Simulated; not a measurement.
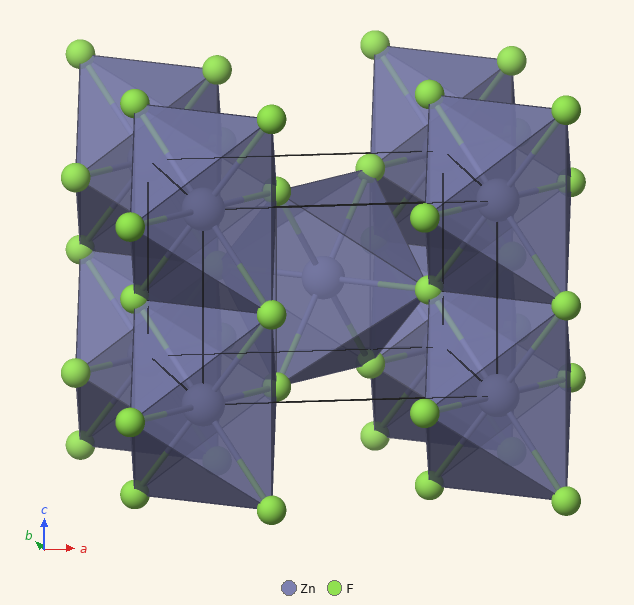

The image is a polyhedral drawing of a crystal, viewed slightly off an axis. Lines trace the edges of the conventional unit cell. Some atoms of the next cells are drawn as well.

ZnF2, space group P4_2/mnm (No. 136), a = 4.80 Å, b = 4.80 Å, c = 3.18 Å, α = 90.00°, β = 90.00°, γ = 90.00°.

Computational set-up: DFT PBE, scalar-relativistic, plane waves, PAW, E_cut = 420 eV, the zone sampled with 6×6×8 points, Gaussian smearing of 0.02 eV, no spin polarisation.

> Predict the gap.

An insulator at this level, with a gap of 3.52 eV on the k-mesh (the true edges may lie between mesh points, so the gap can be somewhat smaller).

The initial geometry was a structure based on an entry of the Crystallography Open Database. The geometry was optimised with DFT PBE, scalar-relativistic, plane waves, PAW.

A run of the PBE cell relaxation behind this (6 atoms in its input) took 11 s (wall time) on 4 threads of AMD EPYC 9R14 (Zen 4), with a peak memory of 0.52 GiB. The host was shared, and the program was a development build.
